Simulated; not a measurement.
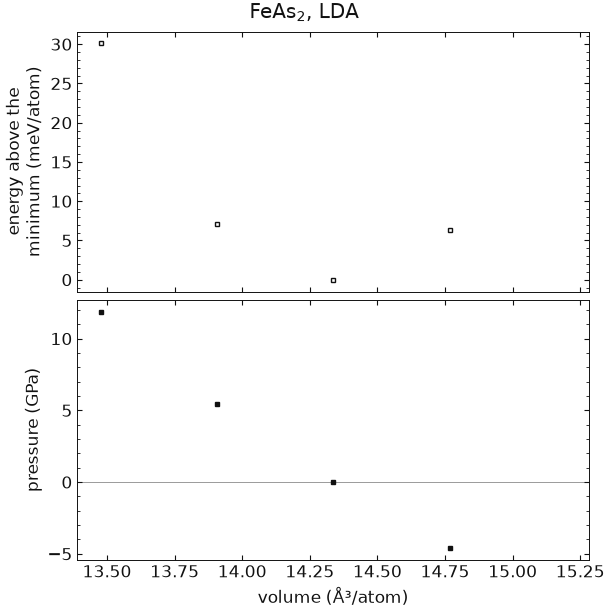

The picture above shows the energy above the minimum and pressure against volume for FeAs₂, space group Pnnm (No. 58).

Structure:
```
Fe As
1.0
     5.20298    0.00000    0.00000
     0.00000    5.85809    0.00000
     0.00000    0.00000    2.82223
Fe As
2 4
Direct
  0.00000 0.00000 0.00000
  0.50000 0.50000 0.50000
  0.17984 0.36034 0.00000
  0.82016 0.63966 0.00000
  0.67984 0.13966 0.50000
  0.32016 0.86034 0.50000
```

How it was computed, with an electronic-structure code: third-order Birch-Murnaghan fit to density functional energies at scaled volumes of the given relaxed cell, shape and atoms relaxed at each volume (as far as symmetry leaves them free); energies count from the fitted minimum; plane waves with PAW datasets, Γ-centred k mesh. Level: LDA, no spin polarisation.

- wave cutoff: 420 eV
- k mesh: 8×6×12
- occupations: Gaussian
- smearing width: 0.01 eV

The point at volume 15.197 Å³/atom is left out of the plot. What does the calculation give there?

```
volume (Å³/atom)  energy above the minimum (meV/atom)  pressure (GPa)
          15.197                                 24.0           -8.47
```

Keep in mind: a crossing between the sampled k points may be missed; run without spin, though Fe often carries a moment.

Wall-clock times with 6 atoms in the input, where recorded: LDA fixed-volume relaxation (4 runs), 2.4 to 3 min each; LDA cell relaxation, 3.5 min. They ran on 2 threads of Intel Xeon at 2.5 GHz (Skylake/Cascade Lake). Each time covers all that its run computed. The hosts were shared, and the program was a development build.
